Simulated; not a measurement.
# What a change does: single-point calculation on AlRu

System: AlRu (Amm2, 2 atoms in the cell).
Method of the first run: DFT PBE, scalar-relativistic, plane waves, PAW, no spin polarisation.

The structure derives from an entry of the Crystallography Open Database. Text and figures count atoms from 1; the logs count them from 0 in places.

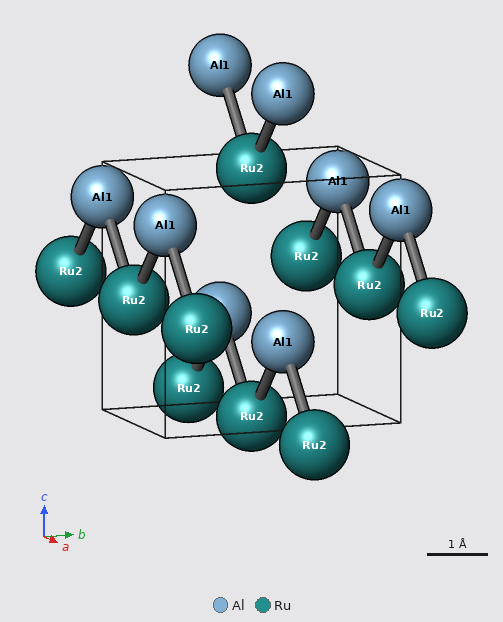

**Figure 1.** The structure (ball-and-stick view of the cell 2 times as large as that of the calculation, set on its symmetry axes, seen slightly off an axis; bonded neighbours outside the cell are drawn too; atoms are numbered from 1 in the order of the input). An atom can appear more than once, as a periodic image. Near neighbours in the periodic cell (some may lie outside the picture): Al has 2 Ru at 2.13 Å; Ru has 2 Al at 2.13 Å.

### Input, the first run
```yaml
crystal:
  lattice:
    - [2.9916, 0.0, 0.0]
    - [0.0, 2.9916, 0.0]
    - [0.0, 0.0, 2.9916]
  atoms:
    - { symbol: Al, position: [-0.1418184479, -0.1418184479, 0.0] }
    - { symbol: Ru, position: [0.5, 0.5, 0.5] }
basis:
  ecutwfc: 420
kpoints:
  mp_grid: { grid: [16, 16, 16] }
hamiltonian:
  xc: pbe
scf:
  occupations: { method: gaussian, width: 0.15 }
output:
  forces: true
  stress: true
  eigenvalues: true
```

Launched with:
```bash
dft run input.yaml --threads 1 --pin off --max-ram 2560MiB --backend cpu --events-out ev --progress --plain --runs-dir out
```

Hardware: 1 thread of AMD EPYC (Zen 3), 32 GiB of memory available, shared host.

### Output, shortened to warnings, some set-up lines, iterations and results (the first run)
```
Basis set: ecut = 420 eV, 485 PW (Γ), exchange–correlation on 40×40×40 points (8 copies of the dense FFT grid, shifted against one another)
Symmetry: 4 space group operations
k-points: 657 of 4096 (time reversal used)
Initial density: superposition of atomic densities (neutral atoms: chi_scale 0, normalization atom), corrected by the library's trained network
[...]
SCF iter   1: F=—  HF=-6415.730367 eV  |F-HF|=—  |Δ(HF+E_count)|=         —  Δρ=5.16e-3  dr2=2.37e-3  ethr=1.77e-3  ⟨swp⟩=5.1  Hψ=53274  notcnv=0
SCF iter   2: F=—  HF=-6415.728629 eV  |F-HF|=—  |Δ(HF+E_count)|=   1.74e-3  Δρ=2.40e-3  dr2=6.04e-4  ethr=1.24e-5  ⟨swp⟩=2.0  Hψ=15374  notcnv=0
SCF iter   3: F=—  HF=-6415.728277 eV  |F-HF|=—  |Δ(HF+E_count)|=   3.52e-4  Δρ=3.15e-4  dr2=1.40e-5  ethr=3.18e-6  ⟨swp⟩=2.0  Hψ=14895  notcnv=0
SCF iter   4: F=—  HF=-6415.728224 eV  |F-HF|=—  |Δ(HF+E_count)|=   5.26e-5  Δρ=1.11e-4  dr2=1.98e-6  ethr=7.35e-8  ⟨swp⟩=2.2  Hψ=13670  notcnv=0
SCF iter   5: F=-6415.728224 eV  HF=-6415.728224 eV  |F-HF|=1.01e-8  |Δ(HF+E_count)|=   1.09e-7  Δρ=1.89e-5  dr2=3.17e-8  ethr=1.04e-8  ⟨swp⟩=2.3  Hψ=13701  notcnv=0
SCF iter   6: F=-6415.728224 eV  HF=-6415.728224 eV  |F-HF|=1.45e-9  |Δ(HF+E_count)|=   1.55e-8  Δρ=4.09e-6  dr2=2.11e-9  ethr=1.67e-10  ⟨swp⟩=2.5  Hψ=32735  notcnv=0
SCF 1 converged in 6 iterations: F = -6415.728224 eV  dr2 = 2.11e-9
SCF converged after 6 iterations
Free energy (F): -6415.728224 eV
Harris-Foulkes:  -6415.728224 eV  (|F-HF|=1.45e-9)
Internal energy: -6415.708604 eV  (E = F + TS)
E sigma→0 (E₀):  -6415.718414 eV
Entropy (-TS):   -0.019620 eV (-9.810 meV/atom)
Fermi energy:    15.937413 eV
--- Per-component energies (eV) ---
  E_band       = -121.960849
  E_kinetic    = 549.288361
  E_local      = -1839.410380  (includes V_loc(G=0)·N_el)
  E_nonlocal   = 357.824652
  E_hartree    = 655.740648
  E_xc         = -233.546519
  E_vxc        = -272.373411  (∫ρ·V_xc dr)
  E_paw        = -3930.709175  (= ΣΔE_a)
  E_vpaw       = -228.770303  (= ΣTr[D̂ρ^β])
  E_aug_tail   = -0.000179  (compensation charges beyond the density's cutoff)
  E_ewald      = -1974.896013
  E_smearing   = -0.019620  (= −TS)
  E_closure    = 0.000000  (closes the sum)
  Σ components = -6415.728224   (vs F -6415.728224, Δ=0.00e0)
--- Forces (eV/Å), atoms counted from 1 ---
  atom   1  Al     4.91045197     4.91045197     0.00000000
  atom   2  Ru    -4.91045708    -4.91045708     0.00000000
  max |Σ_I F_I| component: 5.11e-6 eV/Å
--- Stress (GPa, compression-positive) ---
       23.370624      25.621312       0.000000
       25.621312      23.370624       0.000000
        0.000000       0.000000      49.109726
  P = ⅓ Tr σ = 31.9503 GPa (319.503 kbar)
```

The second run used a changed input.

### The two runs side by side

| quantity | the first run | the second run |
| --- | --- | --- |
| outcome | converged | converged |
| free energy per atom (eV) | −3207.8641 | −3208.5509 |
| energy per atom, smearing taken to zero (eV) | −3207.8592 | −3208.5461 |
| gap on the mesh (eV) | 0.00 | 0.00 |
| pressure (GPa) | 31.95 | 9.63 |
| largest force (eV/Å) | 6.944 | 2.620 |
| SCF iterations | 6 | 6 |
| irreducible k-points | 657 | 657 |
| plane waves at Γ | 485 | 485 |
| wall time (shared host) | 17 s | 17 s |

Which change of the input explains these differences?

The change (lines with − go, lines with + come):
```diff
-    - { symbol: Al, position: [-0.1418184479, -0.1418184479, 0.0] }
+    - { symbol: Al, position: [-0.0709092239, -0.0709092239, 0.0] }
```

With the same functional and potentials, the second run lies 686.8 meV per atom lower. The pressure goes from 31.95 to 9.63 GPa. The largest force goes from 6.944 to 2.620 eV/Å. The number of SCF iterations is the same.

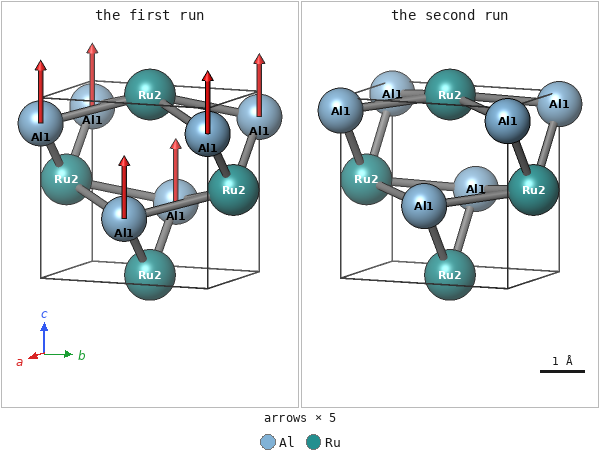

**Figure 2.** The two input geometries at one scale (ball-and-stick view of the cell 2 times as large as that of the calculation, set on its symmetry axes, seen slightly off an axis). The red arrows on the first give the shifts of the atoms relative to the cell, magnified 5 times. Al1 moves most: 0.30 Å. Ru stays in place. The cell stays as it was. Among the contacts that change: Al1–Ru2 2.129 → 2.352 Å.

### Output, shortened to warnings, some set-up lines, iterations and results (the second run)
```
Basis set: ecut = 420 eV, 485 PW (Γ), exchange–correlation on 40×40×40 points (8 copies of the dense FFT grid, shifted against one another)
Symmetry: 4 space group operations
k-points: 657 of 4096 (time reversal used)
Initial density: superposition of atomic densities (neutral atoms: chi_scale 0, normalization atom), corrected by the library's trained network
[...]
SCF iter   1: F=—  HF=-6417.102485 eV  |F-HF|=—  |Δ(HF+E_count)|=         —  Δρ=3.08e-3  dr2=2.06e-3  ethr=1.77e-3  ⟨swp⟩=5.0  Hψ=48535  notcnv=0
SCF iter   2: F=—  HF=-6417.101976 eV  |F-HF|=—  |Δ(HF+E_count)|=   5.09e-4  Δρ=1.90e-3  dr2=9.52e-4  ethr=1.09e-5  ⟨swp⟩=2.1  Hψ=16959  notcnv=0
SCF iter   3: F=—  HF=-6417.101784 eV  |F-HF|=—  |Δ(HF+E_count)|=   1.92e-4  Δρ=3.27e-4  dr2=1.68e-5  ethr=5.01e-6  ⟨swp⟩=2.3  Hψ=12655  notcnv=0
SCF iter   4: F=—  HF=-6417.101727 eV  |F-HF|=—  |Δ(HF+E_count)|=   5.71e-5  Δρ=1.18e-4  dr2=2.32e-6  ethr=8.85e-8  ⟨swp⟩=2.0  Hψ=15374  notcnv=0
SCF iter   5: F=—  HF=-6417.101726 eV  |F-HF|=—  |Δ(HF+E_count)|=   8.71e-7  Δρ=4.33e-5  dr2=3.67e-7  ethr=1.22e-8  ⟨swp⟩=2.6  Hψ=13574  notcnv=0
SCF iter   6: F=-6417.101726 eV  HF=-6417.101726 eV  |F-HF|=9.17e-9  |Δ(HF+E_count)|=   1.02e-7  Δρ=9.58e-6  dr2=1.36e-8  ethr=5.26e-10  ⟨swp⟩=4.8  Hψ=35527  notcnv=0
SCF 1 converged in 6 iterations: F = -6417.101726 eV  dr2 = 1.36e-8
SCF converged after 6 iterations
Free energy (F): -6417.101726 eV
Harris-Foulkes:  -6417.101726 eV  (|F-HF|=9.17e-9)
Internal energy: -6417.082536 eV  (E = F + TS)
E sigma→0 (E₀):  -6417.092131 eV
Entropy (-TS):   -0.019189 eV (-9.595 meV/atom)
Fermi energy:    16.077604 eV
--- Per-component energies (eV) ---
  E_band       = -120.286997
  E_kinetic    = 544.791752
  E_local      = -1808.380277  (includes V_loc(G=0)·N_el)
  E_nonlocal   = 355.380705
  E_hartree    = 643.220627
  E_xc         = -232.597042
  E_vxc        = -271.193300  (∫ρ·V_xc dr)
  E_paw        = -3929.574927  (= ΣΔE_a)
  E_vpaw       = -227.325503  (= ΣTr[D̂ρ^β])
  E_aug_tail   = -0.000175  (compensation charges beyond the density's cutoff)
  E_ewald      = -1989.923201
  E_smearing   = -0.019189  (= −TS)
  E_closure    = -0.000000  (closes the sum)
  Σ components = -6417.101726   (vs F -6417.101726, Δ=0.00e0)
--- Forces (eV/Å), atoms counted from 1 ---
  atom   1  Al     1.85227873     1.85227873     0.00000000
  atom   2  Ru    -1.85238366    -1.85238366     0.00000000
  max |Σ_I F_I| component: 1.05e-4 eV/Å
--- Stress (GPa, compression-positive) ---
        8.224379       6.870233       0.000000
        6.870233       8.224379       0.000000
        0.000000       0.000000      12.440906
  P = ⅓ Tr σ = 9.6299 GPa (96.299 kbar)
```

For the second run: The cell is under a pressure of 9.6 GPa at this level, so it is not at its volume of zero pressure.
